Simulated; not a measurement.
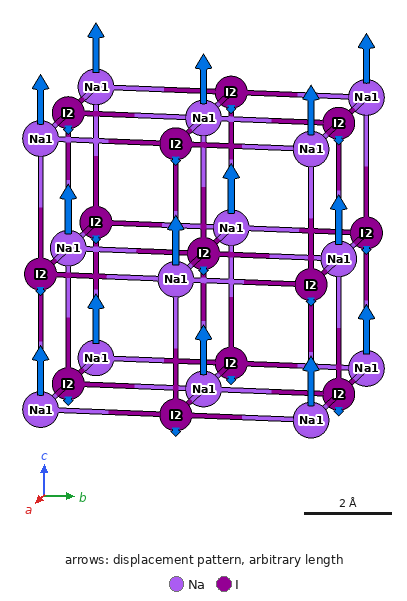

The lowest optical mode of solid NaI, space group Fm-3m (No. 225), at the zone centre. Displacements are drawn as blue arrows; their common scale and sign are arbitrary. Style: ball-and-stick. Shown: the conventional cell (4 times the calculation's cell), slightly off an axis. Lengths and directions refer to the drawn axes.

Theory: DFT PBEsol, scalar-relativistic, plane waves, PAW.

Input file:
```yaml
crystal:
  lattice:
    - [0.0, 3.2017215208, 3.2017215208]
    - [3.2017215208, 0.0, 3.2017215208]
    - [3.2017215208, 3.2017215208, 0.0]
  atoms:
    - { symbol: Na, position: [0.0, 0.0, 0.0] }
    - { symbol: I, position: [0.5, 0.5, 0.5] }
basis:
  ecutwfc: 420
kpoints:
  mp_grid: { grid: [6, 6, 6] }
hamiltonian:
  xc: pbesol
scf:
  occupations: { method: fixed }
output:
  eigenvalues: true
phonons:
  method: dfpt
  dielectric: true
  rigid_motions: translations
  eigenvectors: true
```

Launched with:
```bash
dft run input.yaml --threads 1 --pin off --max-ram 4096MiB --backend cpu --events-out ev --progress --plain --runs-dir out
```

Frequencies are those without the non-analytic (LO–TO) term.

> Is the structure stable against all modes at this point?

Yes: this softest mode has a real frequency, and so have all others here. That speaks for this wave vector alone: the rest of the zone isn't judged here. This is the T₁u mode (triply degenerate; one member of the set is drawn) at 118 cm⁻¹, the only optical level, infrared-active by symmetry. The Na sublattice moves against the I sublattice, along c; it stretches short I–Na bonds (3.20 Å); the kinetic energy is shared as Na 85 %, I 15 %. Its infrared intensity is 5 (D/Å)²/amu for the set. The value is the transverse one; the longitudinal partner lies at 172 cm⁻¹.

The PBEsol phonon run behind this took 38 s (wall time) on one thread of Arm Neoverse V1, with a peak memory of 0.45 GiB. The host was shared with other jobs. The program was a development build.
